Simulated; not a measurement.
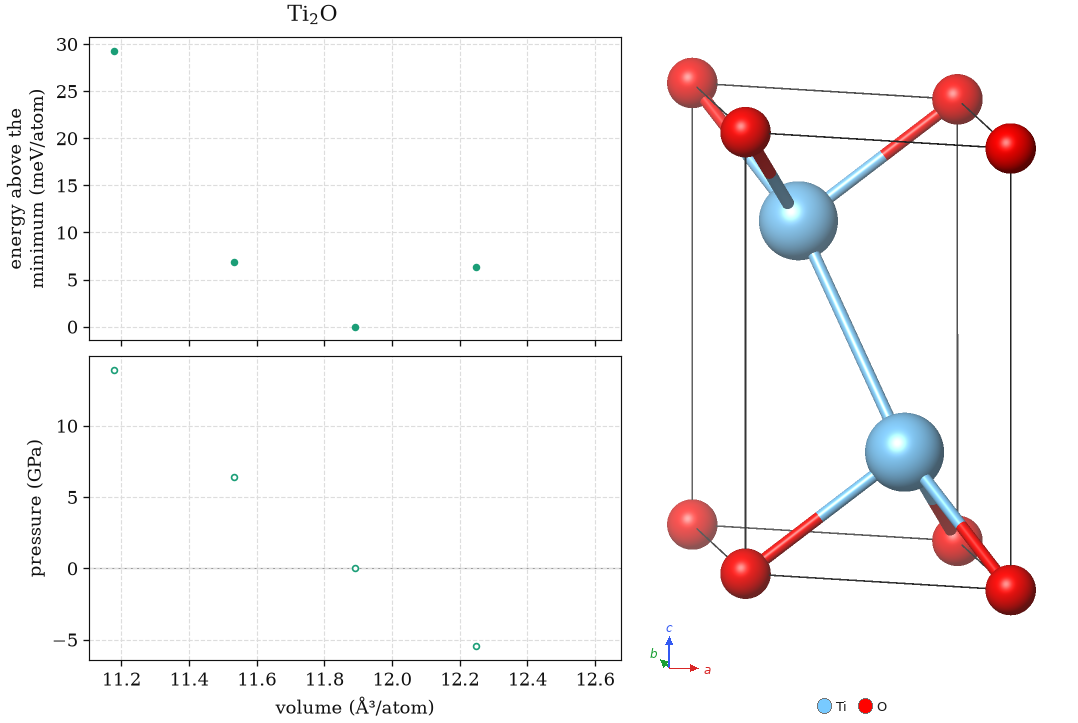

The picture above shows the energy above the minimum and pressure against volume for Ti₂O, space group P-3m1 (No. 164). The conventional cell is drawn beside the plot.

Cell as given: a = 2.953 Å, b = 2.953 Å, c = 4.724 Å, α = 90.00°, β = 90.00°, γ = 120.00°; 3 atoms.

Method: third-order Birch-Murnaghan fit to density functional energies at scaled volumes of the given relaxed cell, shape and atoms relaxed at each volume (as far as symmetry leaves them free); energies count from the fitted minimum; plane waves with PAW datasets, Γ-centred k mesh. Level: PBEsol, no spin polarisation.

- wave cutoff: 420 eV
- k mesh: 18×18×10
- occupations: Gaussian
- smearing width: 0.1 eV

The point at volume 12.604 Å³/atom is left out of the plot. What does the calculation give there?

```
volume (Å³/atom)  energy above the minimum (meV/atom)  pressure (GPa)
          12.604                                 23.7          -10.10
```

Note: no spin polarisation, a magnetic state may lie lower.

Wall time of the runs with 3 atoms in the input, where recorded: PBEsol fixed-volume relaxation (4 runs), 36 to 42 s each on one thread of AMD EPYC 7R13 (Zen 3); PBEsol cell relaxation, 80 s on one thread of Arm Neoverse V2. Each time covers all that its run computed. The hosts were shared, and the program was a development build.
